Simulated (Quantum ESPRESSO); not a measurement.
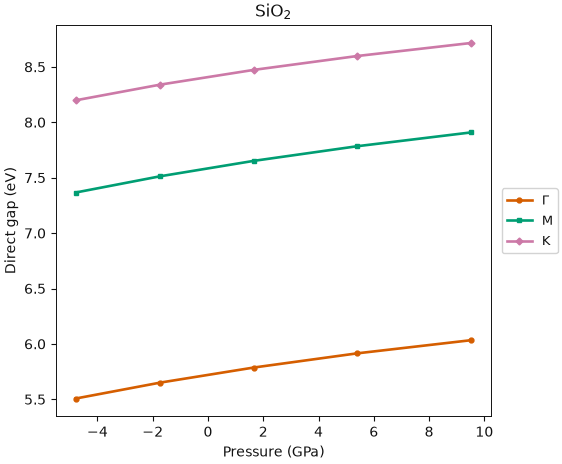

Direct gap at each named k point.

System: SiO₂, space group P6_422 (No. 181), 9 atoms in the cell. The cell is scaled at fixed shape and fractional positions. At 13.93 Å³/atom, a = 5.094 Å, c = 5.578 Å (hexagonal axes). Computed with Quantum ESPRESSO 7.5: PBE, SSSP 1.3 efficiency PBE, no spin polarisation, no spin-orbit coupling, 6×6×5 k mesh, 748 eV cutoff, Fermi-Dirac smearing of 0.05 eV.

> How does each gap move from −4.8 GPa to 9.5 GPa?

Γ rises by 0.52 eV, M rises by 0.54 eV and K rises by 0.52 eV.

> What are the pressure coefficients?

Straight lines through the points have slopes of +37 at Γ, +38 at M and +36 at K (meV per GPa).

The values:
```csv
pressure,Γ (eV),M (eV),K (eV),volume (Å³/atom)
−4.8 GPa,5.51,7.37,8.20,14.47
−1.7 GPa,5.65,7.51,8.34,14.20
1.7 GPa,5.79,7.65,8.47,13.93
5.4 GPa,5.92,7.78,8.60,13.66
9.5 GPa,6.03,7.91,8.72,13.38
```

The smallest gap over all k points computed is 5.32, 5.46, 5.59, 5.72 and 5.83 eV in turn; it lies up to 0.20 eV under the lowest value plotted. LDA, GGA and most meta-GGA functionals understate gaps. The usual form of SiO2 is α-quartz. A mesh with an odd division misses points of the zone boundary, where a smaller gap can lie.

Timing: 5 timed runs behind this (PBE single point; inputs of 9 atoms) needed 1.7 to 3.1 min of wall time each (median 1.9 min), on 1 to 2 threads or MPI ranks of AMD EPYC 7571 or Intel Xeon Platinum 8259CL (Skylake/Cascade Lake). Launch command of the longest: `OMP_NUM_THREADS=1 pw.x -in pw.in > pw.out`. The hosts were shared with other jobs, which can slow a run.
